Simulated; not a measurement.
## Geometry relaxation of Al2O3 (part 3 of 3)

Al2O3 (Pnnm, 10 atoms in the cell); DFT LDA, scalar-relativistic, plane waves, PAW, no spin polarisation; cutoff 420 eV, 6×4×8 k-mesh, Gaussian smearing of 0.02 eV. The structure derives from a Materials Project entry.

Geometry of the input (Å; fractional positions):
```
4.6138  0.0000  0.0000
0.0000  9.5633  0.0000
0.0000  0.0000  3.1199
Al 0.5170  0.3246  0.5000
Al 0.4830  0.6754  0.5000
Al 0.0170  0.1754  0.0000
Al 0.9830  0.8246  0.0000
O  0.8764  0.2470  0.5000
O  0.0000  0.0000  0.0000
O  0.6236  0.7470  0.0000
O  0.3764  0.2530  0.0000
O  0.1236  0.7530  0.5000
O  0.5000  0.5000  0.5000
```

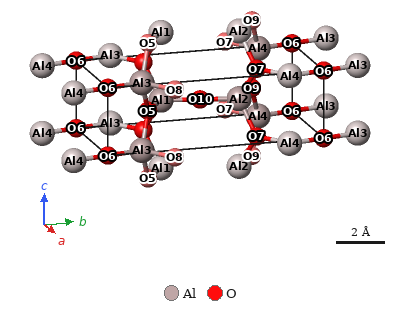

**Figure 1.** The geometry at step 10 of the log (ball-and-stick view of the cell of the calculation, seen slightly off an axis; neighbours outside the cell are drawn fainter; atoms are numbered from 1 in the order of the input).

Trajectory as extended XYZ, continued:
```
10
Lattice="4.6465 0.0000 0.0000 0.0000 9.5591 0.0000 0.0000 0.0000 2.9833" Properties=species:S:1:pos:R:3:forces:R:3 step=3 energy=-5397.72248 pressure_GPa=0.32
Al    2.2693    3.1143    1.4917    0.0438   0.0404   0.0000
Al    2.3772    6.4448    1.4917   -0.0438  -0.0404   0.0000
Al   -0.0540    1.6653    0.0000    0.0438  -0.0404   0.0000
Al    4.7005    7.8938    0.0000   -0.0438   0.0404   0.0000
O     3.8775    2.3345    1.4917   -0.0750  -0.0562   0.0000
O     0.0000    0.0000    0.0000    0.0000   0.0000   0.0000
O     3.0923    7.1141    0.0000    0.0750  -0.0562   0.0000
O     1.5542    2.4450    0.0000   -0.0750   0.0562   0.0000
O     0.7690    7.2246    1.4917    0.0750   0.0562   0.0000
O     2.3233    4.7795    1.4917    0.0000   0.0000   0.0000
10
Lattice="4.6467 0.0000 0.0000 0.0000 9.5716 0.0000 0.0000 0.0000 2.9839" Properties=species:S:1:pos:R:3:forces:R:3 step=4 energy=-5397.74150 pressure_GPa=0.52
Al    2.2151    3.1251    1.4919    0.0163   0.0051   0.0000
Al    2.4316    6.4465    1.4919   -0.0163  -0.0051   0.0000
Al   -0.1083    1.6607    0.0000    0.0163  -0.0051   0.0000
Al    4.7550    7.9109    0.0000   -0.0163   0.0051   0.0000
O     3.7995    2.3019    1.4919   -0.0492  -0.0378   0.0000
O     0.0000    0.0000    0.0000    0.0000   0.0000   0.0000
O     3.1706    7.0877    0.0000    0.0492  -0.0378   0.0000
O     1.4761    2.4839    0.0000   -0.0492   0.0378   0.0000
O     0.8472    7.2697    1.4919    0.0492   0.0378   0.0000
O     2.3234    4.7858    1.4919    0.0000   0.0000   0.0000
10
Lattice="4.6656 0.0000 0.0000 0.0000 9.6374 0.0000 0.0000 0.0000 2.9785" Properties=species:S:1:pos:R:3:forces:R:3 step=5 energy=-5397.75979 pressure_GPa=-1.14
Al    2.0999    3.1618    1.4893    0.0204   0.1802   0.0000
Al    2.5657    6.4756    1.4893   -0.0204  -0.1802   0.0000
Al   -0.2329    1.6569    0.0000    0.0204  -0.1802   0.0000
Al    4.8985    7.9805    0.0000   -0.0204   0.1802   0.0000
O     3.6347    2.2382    1.4893   -0.0221   0.0064   0.0000
O     0.0000    0.0000    0.0000    0.0000   0.0000   0.0000
O     3.3636    7.0569    0.0000    0.0221   0.0064   0.0000
O     1.3019    2.5805    0.0000   -0.0221  -0.0064   0.0000
O     1.0309    7.3991    1.4893    0.0221  -0.0064   0.0000
O     2.3328    4.8187    1.4893    0.0000   0.0000   0.0000
10
Lattice="4.6280 0.0000 0.0000 0.0000 9.6191 0.0000 0.0000 0.0000 2.9829" Properties=species:S:1:pos:R:3:forces:R:3 step=6 energy=-5397.77713 pressure_GPa=-0.47
Al    2.0118    3.1708    1.4914    0.0654  -0.0560   0.0000
Al    2.6162    6.4483    1.4914   -0.0654   0.0560   0.0000
Al   -0.3022    1.6387    0.0000    0.0654   0.0560   0.0000
Al    4.9302    7.9804    0.0000   -0.0654  -0.0560   0.0000
O     3.5215    2.1991    1.4914   -0.0692   0.0111   0.0000
O     0.0000    0.0000    0.0000    0.0000   0.0000   0.0000
O     3.4205    7.0086    0.0000    0.0692   0.0111   0.0000
O     1.2075    2.6105    0.0000   -0.0692  -0.0111   0.0000
O     1.1065    7.4200    1.4914    0.0692  -0.0111   0.0000
O     2.3140    4.8095    1.4914    0.0000   0.0000   0.0000
10
Lattice="4.6077 0.0000 0.0000 0.0000 9.5931 0.0000 0.0000 0.0000 2.9819" Properties=species:S:1:pos:R:3:forces:R:3 step=7 energy=-5397.78586 pressure_GPa=0.03
Al    1.9622    3.1656    1.4909   -0.0382   0.0348   0.0000
Al    2.6454    6.4275    1.4909    0.0382  -0.0348   0.0000
Al   -0.3416    1.6309    0.0000   -0.0382  -0.0348   0.0000
Al    4.9493    7.9621    0.0000    0.0382   0.0348   0.0000
O     3.4435    2.1673    1.4909    0.0371  -0.0346   0.0000
O     0.0000    0.0000    0.0000    0.0000   0.0000   0.0000
O     3.4680    6.9638    0.0000   -0.0371  -0.0346   0.0000
O     1.1396    2.6292    0.0000    0.0371   0.0346   0.0000
O     1.1642    7.4258    1.4909   -0.0371   0.0346   0.0000
O     2.3038    4.7965    1.4909    0.0000   0.0000   0.0000
10
Lattice="4.6045 0.0000 0.0000 0.0000 9.5838 0.0000 0.0000 0.0000 2.9822" Properties=species:S:1:pos:R:3:forces:R:3 step=8 energy=-5397.78752 pressure_GPa=-0.02
Al    1.9390    3.1664    1.4911    0.0305  -0.0131   0.0000
Al    2.6655    6.4174    1.4911   -0.0305   0.0131   0.0000
Al   -0.3632    1.6255    0.0000    0.0305   0.0131   0.0000
Al    4.9677    7.9583    0.0000   -0.0305  -0.0131   0.0000
O     3.4175    2.1541    1.4911   -0.0314   0.0100   0.0000
O     0.0000    0.0000    0.0000    0.0000   0.0000   0.0000
O     3.4892    6.9460    0.0000    0.0314   0.0100   0.0000
O     1.1153    2.6378    0.0000   -0.0314  -0.0100   0.0000
O     1.1870    7.4297    1.4911    0.0314  -0.0100   0.0000
O     2.3022    4.7919    1.4911    0.0000   0.0000   0.0000
10
Lattice="4.6070 0.0000 0.0000 0.0000 9.5846 0.0000 0.0000 0.0000 2.9799" Properties=species:S:1:pos:R:3:forces:R:3 step=9 energy=-5397.78769 pressure_GPa=0.02
Al    1.9411    3.1667    1.4900    0.0251  -0.0153   0.0000
Al    2.6659    6.4179    1.4900   -0.0251   0.0153   0.0000
Al   -0.3624    1.6256    0.0000    0.0251   0.0153   0.0000
Al    4.9695    7.9590    0.0000   -0.0251  -0.0153   0.0000
O     3.4195    2.1548    1.4900   -0.0269   0.0080   0.0000
O     0.0000    0.0000    0.0000    0.0000   0.0000   0.0000
O     3.4910    6.9471    0.0000    0.0269   0.0080   0.0000
O     1.1160    2.6375    0.0000   -0.0269  -0.0080   0.0000
O     1.1875    7.4298    1.4900    0.0269  -0.0080   0.0000
O     2.3035    4.7923    1.4900    0.0000   0.0000   0.0000
10
Lattice="4.6040 0.0000 0.0000 0.0000 9.5842 0.0000 0.0000 0.0000 2.9797" Properties=species:S:1:pos:R:3:forces:R:3 step=10 energy=-5397.78839 pressure_GPa=-0.00
Al    1.9337    3.1675    1.4898   -0.0017  -0.0017   0.0000
Al    2.6702    6.4167    1.4898    0.0017   0.0017   0.0000
Al   -0.3683    1.6246    0.0000   -0.0017   0.0017   0.0000
Al    4.9722    7.9596    0.0000    0.0017  -0.0017   0.0000
O     3.4063    2.1496    1.4898   -0.0005   0.0001   0.0000
O     0.0000    0.0000    0.0000    0.0000   0.0000   0.0000
O     3.4997    6.9417    0.0000    0.0005   0.0001   0.0000
O     1.1043    2.6425    0.0000   -0.0005  -0.0001   0.0000
O     1.1977    7.4347    1.4898    0.0005  -0.0001   0.0000
O     2.3020    4.7921    1.4898    0.0000   0.0000   0.0000
10
Lattice="4.6016 0.0000 0.0000 0.0000 9.5823 0.0000 0.0000 0.0000 2.9795" Properties=species:S:1:pos:R:3:forces:R:3 step=11 energy=-5397.78891 pressure_GPa=-0.02
Al    1.9252    3.1679    1.4897    0.0022   0.0051   0.0000
Al    2.6764    6.4144    1.4897   -0.0022  -0.0051   0.0000
Al   -0.3756    1.6232    0.0000    0.0022  -0.0051   0.0000
Al    4.9772    7.9591    0.0000   -0.0022   0.0051   0.0000
O     3.3947    2.1452    1.4897   -0.0011   0.0011   0.0000
O     0.0000    0.0000    0.0000    0.0000   0.0000   0.0000
O     3.5077    6.9363    0.0000    0.0011   0.0011   0.0000
O     1.0939    2.6460    0.0000   -0.0011  -0.0011   0.0000
O     1.2069    7.4372    1.4897    0.0011  -0.0011   0.0000
O     2.3008    4.7912    1.4897    0.0000   0.0000   0.0000
10
Lattice="4.6011 0.0000 0.0000 0.0000 9.5800 0.0000 0.0000 0.0000 2.9795" Properties=species:S:1:pos:R:3:forces:R:3 step=12 energy=-5397.78911 pressure_GPa=0.02 accepted=F
Al    1.9242    3.1674    1.4897   -0.0029  -0.0064   0.0000
Al    2.6769    6.4126    1.4897    0.0029   0.0064   0.0000
Al   -0.3764    1.6226    0.0000   -0.0029   0.0064   0.0000
Al    4.9775    7.9574    0.0000    0.0029  -0.0064   0.0000
O     3.3931    2.1442    1.4897    0.0016  -0.0011   0.0000
O     0.0000    0.0000    0.0000    0.0000   0.0000   0.0000
O     3.5086    6.9342    0.0000   -0.0016  -0.0011   0.0000
O     1.0926    2.6458    0.0000    0.0016   0.0011   0.0000
O     1.2080    7.4359    1.4897   -0.0016   0.0011   0.0000
O     2.3006    4.7900    1.4897    0.0000   0.0000   0.0000
10
Lattice="4.6017 0.0000 0.0000 0.0000 9.5809 0.0000 0.0000 0.0000 2.9795" Properties=species:S:1:pos:R:3:forces:R:3 step=13 energy=-5397.78899 pressure_GPa=-0.00
Al    1.9252    3.1675    1.4897    0.0000   0.0003   0.0000
Al    2.6764    6.4135    1.4897    0.0000  -0.0003   0.0000
Al   -0.3756    1.6230    0.0000    0.0000  -0.0003   0.0000
Al    4.9773    7.9579    0.0000    0.0000   0.0003   0.0000
O     3.3947    2.1449    1.4897    0.0000   0.0000   0.0000
O     0.0000    0.0000    0.0000    0.0000   0.0000   0.0000
O     3.5078    6.9354    0.0000    0.0000   0.0000   0.0000
O     1.0939    2.6456    0.0000    0.0000   0.0000   0.0000
O     1.2070    7.4361    1.4897    0.0000   0.0000   0.0000
O     2.3008    4.7905    1.4897    0.0000   0.0000   0.0000
10
Lattice="4.6017 0.0000 0.0000 0.0000 9.5809 0.0000 0.0000 0.0000 2.9795" Properties=species:S:1:pos:R:3:forces:R:3 step=14 energy=-5397.76984 pressure_GPa=-0.29
Al    1.9252    3.1675    1.4897   -0.0005  -0.0001   0.0000
Al    2.6764    6.4135    1.4897    0.0005   0.0001   0.0000
Al   -0.3756    1.6230    0.0000   -0.0005   0.0001   0.0000
Al    4.9773    7.9579    0.0000    0.0005  -0.0001   0.0000
O     3.3947    2.1449    1.4897    0.0007  -0.0005   0.0000
O     0.0000    0.0000    0.0000    0.0000   0.0000   0.0000
O     3.5078    6.9354    0.0000   -0.0007  -0.0005   0.0000
O     1.0939    2.6456    0.0000    0.0007   0.0005   0.0000
O     1.2070    7.4361    1.4897   -0.0007   0.0005   0.0000
O     2.3008    4.7905    1.4897    0.0000   0.0000   0.0000
10
Lattice="4.5919 0.0000 0.0000 0.0000 9.5739 0.0000 0.0000 0.0000 2.9743" Properties=species:S:1:pos:R:3:forces:R:3 step=15 energy=-5397.77312 pressure_GPa=0.04
Al    1.9022    3.1684    1.4871    0.0032   0.0151   0.0000
Al    2.6896    6.4055    1.4871   -0.0032  -0.0151   0.0000
Al   -0.3937    1.6186    0.0000    0.0032  -0.0151   0.0000
Al    4.9856    7.9554    0.0000   -0.0032   0.0151   0.0000
O     3.3619    2.1333    1.4871   -0.0015  -0.0005   0.0000
O     0.0000    0.0000    0.0000    0.0000   0.0000   0.0000
O     3.5259    6.9203    0.0000    0.0015  -0.0005   0.0000
O     1.0659    2.6536    0.0000   -0.0015   0.0005   0.0000
O     1.2300    7.4406    1.4871    0.0015   0.0005   0.0000
O     2.2959    4.7870    1.4871    0.0000   0.0000   0.0000
10
Lattice="4.5926 0.0000 0.0000 0.0000 9.5731 0.0000 0.0000 0.0000 2.9746" Properties=species:S:1:pos:R:3:forces:R:3 step=16 energy=-5397.77304 pressure_GPa=-0.01
Al    1.9008    3.1687    1.4873   -0.0004  -0.0028   0.0000
Al    2.6918    6.4044    1.4873    0.0004   0.0028   0.0000
Al   -0.3955    1.6179    0.0000   -0.0004   0.0028   0.0000
Al    4.9881    7.9553    0.0000    0.0004  -0.0028   0.0000
O     3.3597    2.1318    1.4873   -0.0001   0.0010   0.0000
O     0.0000    0.0000    0.0000    0.0000   0.0000   0.0000
O     3.5291    6.9184    0.0000    0.0001   0.0010   0.0000
O     1.0634    2.6548    0.0000   -0.0001  -0.0010   0.0000
O     1.2329    7.4413    1.4873    0.0001  -0.0010   0.0000
O     2.2963    4.7866    1.4873    0.0000   0.0000   0.0000
10
Lattice="4.5926 0.0000 0.0000 0.0000 9.5731 0.0000 0.0000 0.0000 2.9746" Properties=species:S:1:pos:R:3:forces:R:3 step=17 energy=-5397.77047 pressure_GPa=-0.03
Al    1.9008    3.1687    1.4873   -0.0004  -0.0029   0.0000
Al    2.6918    6.4044    1.4873    0.0004   0.0029   0.0000
Al   -0.3955    1.6179    0.0000   -0.0004   0.0029   0.0000
Al    4.9881    7.9553    0.0000    0.0004  -0.0029   0.0000
O     3.3597    2.1318    1.4873   -0.0001   0.0010   0.0000
O     0.0000    0.0000    0.0000    0.0000   0.0000   0.0000
O     3.5291    6.9184    0.0000    0.0001   0.0010   0.0000
O     1.0634    2.6548    0.0000   -0.0001  -0.0010   0.0000
O     1.2329    7.4413    1.4873    0.0001  -0.0010   0.0000
O     2.2963    4.7866    1.4873    0.0000   0.0000   0.0000
```

Summary:

- outcome: converged
- space group (tolerance 0.01 Å): Pnnm (58)
- electrons treated: 48
- free energy: −5397.7705 eV
- Fermi energy: 4.789 eV
- gap on the k-point mesh: 3.47 eV
- pressure: −0.03 GPa
- final volume: 130.78 Å³
- largest force (length of the vector) at the end: 0.003 eV/Å
- final cell: a = 4.593 Å, b = 9.573 Å, c = 2.975 Å, α = 90.00°, β = 90.00°, γ = 90.00°
- wall time: 2.5 min (CPU time 4.9 min)
- peak memory: 0.59 GiB
